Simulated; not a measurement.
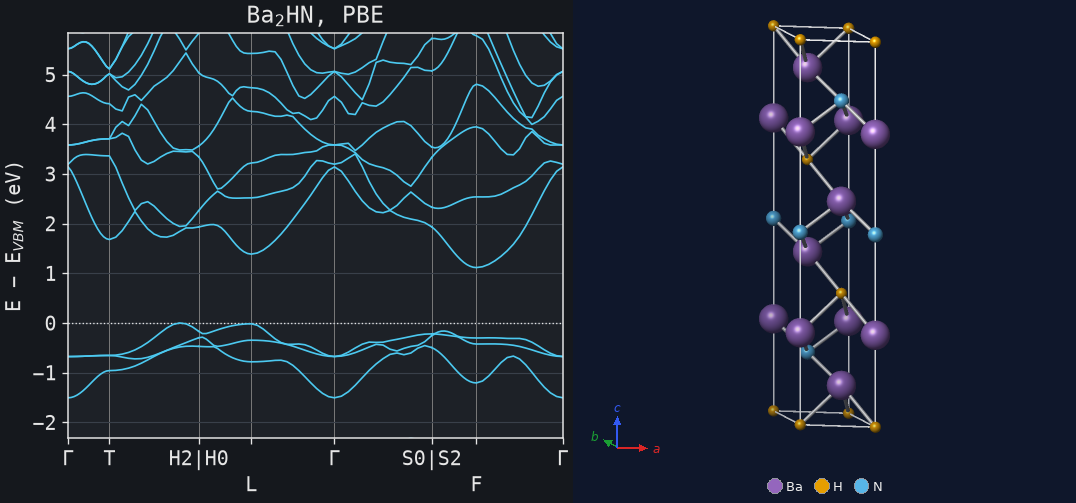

Band structure of Ba$_{2}$HN, space group R-3m (No. 166), 4 atoms in the cell, beside the structure. Method: DFT PBE, scalar-relativistic, plane waves, PAW, no spin polarisation, 9×9×9 k mesh, 420 eV cutoff, Gaussian smearing of 0.02 eV. Energies are counted from the top of the valence band.

A semiconductor. The gap along this path is 1.12 eV and indirect, from the valence-band top between T and H2 to the conduction-band bottom at F; the smallest direct gap is 1.40 eV, at L. The top valence band spans 0.7 eV and the lowest conduction band 2.0 eV. The direct gaps are 1.42 eV at F, 3.82 eV at Γ and 1.40 eV at L.

Cost: the PBE single point behind this (4 atoms in its input) took 47 s of wall time on one thread of Arm Neoverse V2. The host was shared, so the time is rough. The program was a development build.
